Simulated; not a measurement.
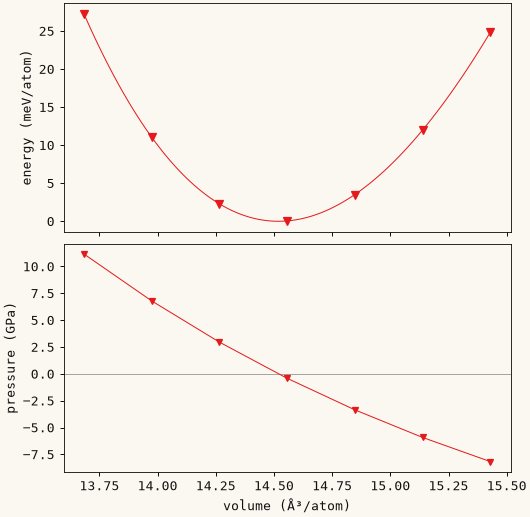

Plotted: energy and pressure against volume for CuAu, space group P4/mmm (No. 123).

Cell as given: a = 2.811 Å, b = 2.811 Å, c = 3.685 Å, α = 90.00°, β = 90.00°, γ = 90.00°; 2 atoms.

Computed with an electronic-structure code: all-electron LAPW DFT, no spin polarisation; energies at scaled volumes of the given cell, shape and fractions fixed, counted from the fit's minimum, third-order Birch-Murnaghan fit. Level: r2SCAN.

```csv
setting,value
k mesh,9×9×7
occupations,Fermi–Dirac
smearing width,0.05 eV
potentials,"all electron LAPW, scalar relativistic"
program settings,basis error eV/atom 0.001
```

Give the values behind the plot as a table.

```csv
volume (Å³/atom),energy (meV/atom),pressure (GPa)
13.68,27.29,11.17
13.97,11.07,6.80
14.27,2.29,2.96
14.56,0.05,-0.41
14.85,3.52,-3.35
15.14,12.00,-5.92
15.43,24.86,-8.17
```

Limits of the calculation: spin-orbit coupling left out, heavy elements; the atomic fractions, and in a volume scan the shape, are frozen while scaling, which makes layered, chain and framework solids too stiff.

Time and hardware: a run of the r2SCAN equation of state behind this (2 atoms in its input) took 3.6 min on one thread of Arm Neoverse V2. The host was shared, and the program was a development build.
